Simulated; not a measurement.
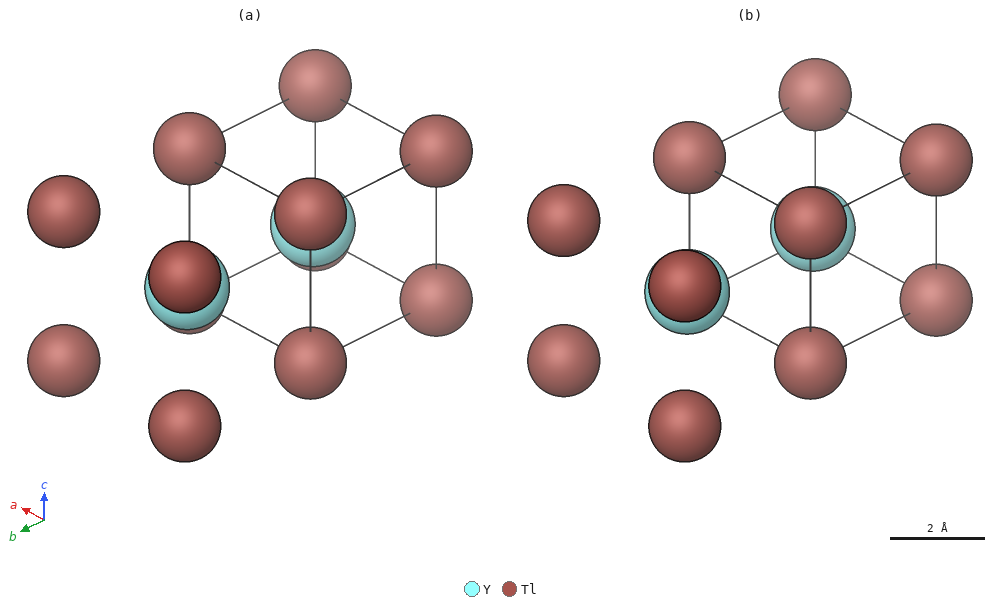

Left: a crystal of YTl (set up in Pm-3m). Right: the same structure after one change, at the same scale. A spheres-only model of the cell of the calculation, repeated 1 × 2 × 1 with one cell outlined, seen from a free direction.

The calculation used DFT PBEsol, scalar-relativistic, plane waves, PAW. Set-up: plane-wave cutoff 420 eV; k-point mesh 14 × 14 × 14; occupations gaussian; smearing width 0.1 eV; no spin polarisation.

**What was changed?**

Strain along c alone, −6.0 %, is applied. Symmetry leaves the atoms no freedom, so this is a single point.

**How do the computed properties respond?**

The energy rises by 24.3 meV per atom. The pressure goes from −0.1 to 4.5 GPa. The principal stresses (compression positive) are 5.6 GPa along c and 4.0 GPa across it. All forces vanish by symmetry. Both are metals. Some distances before and after: Y–Y 3.736 → 3.512 to 3.736 Å, Tl–Tl 3.736 → 3.512 to 3.736 Å, Tl–Y 3.235 → 3.172 Å. The space group (tolerance 0.01 Å) goes from Pm-3m (No. 221) to P4/mmm (No. 123).

Of two of the runs behind this (PBEsol single point; inputs of 2 atoms), the shorter took 5.5 s of wall time and the longer 13 s, on one thread of Arm Neoverse V1. The hosts were shared with other jobs. The program was a development build.
